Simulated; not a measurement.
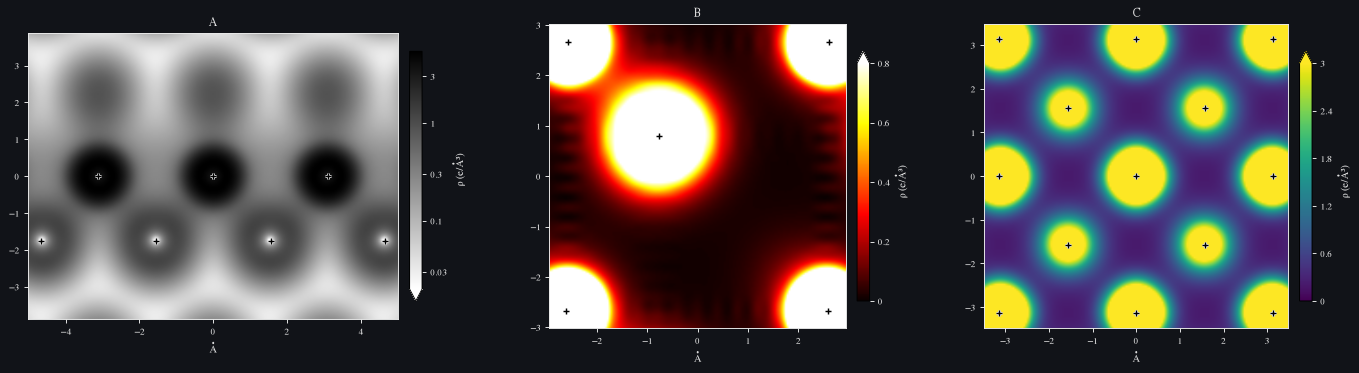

The valence electron density of 3 systems, each on a plane through atoms (crosses mark nuclei in the plane).

Level of theory: DFT, PBE, PAW with the program's default frozen-core files, scalar-relativistic.

System 1: NbN, the (001) plane of the conventional cell. Space group I4/mmm; changed on purpose from its base cell (equal xx and yy strain of +1 %, PAW files).

```
CELL_PARAMETERS angstrom
2.21645 -2.21645 0.00000
2.21645 2.21645 0.00000
0.00000 0.00000 4.38900
ATOMIC_POSITIONS crystal
Nb 0.50000 0.50000 0.00000
Nb 0.00000 0.00000 0.50000
N 0.00000 0.00000 0.00000
N 0.50000 0.50000 0.50000
```

System 2: CuI, the (100) plane of the conventional cell. Space group P-1; a structure from a database of computed crystals, not necessarily the ambient phase; changed on purpose from its base cell (equal xy, yz and zx shear strains of -3 %, PAW files); computed without spin polarisation.

```
Cu I
1.0
     0.06460    0.06460   -4.30700
     3.67750    3.65509   -0.11166
     3.78883   -3.76708   -0.00033
Cu I
2 2
Direct
  0.25000 0.57956 0.42044
  0.75000 0.42044 0.57956
  0.25000 0.22996 0.77004
  0.75000 0.77004 0.22996
```

System 3: WS$_{2}$, the (011) plane of the conventional cell. Space group P1; changed on purpose from its base cell (equal xy, yz and zx shear strains of +3 %, PAW files); not relaxed (largest force 0.9 eV/Å); computed pressure about 5 GPa in this cell.

> Match each panel to its system.

Panel A is system 3, WS$_{2}$: the plane holds W and S. W–S (2.36 Å): ρ is about 0.69 e/Å³ halfway. Panel B is system 2, CuI: the plane holds Cu and I. Panel C is system 1, NbN: the plane holds Nb and N. Nb–N (2.22 Å): ρ at the midpoint is about 0.52 e/Å³.

Cost: 3 timed runs behind this (inputs of 2 to 4 atoms) took 4.8 to 89 s of wall time each, on one thread of Intel Xeon Platinum 8488C (Sapphire Rapids). Launch command of the longest: `dft run input.yaml --threads 1 --pin off --max-ram 4096MiB --backend cpu --events-out ev --progress --plain --runs-dir out`. The hosts were shared, so the times are rough. The program was a development build.
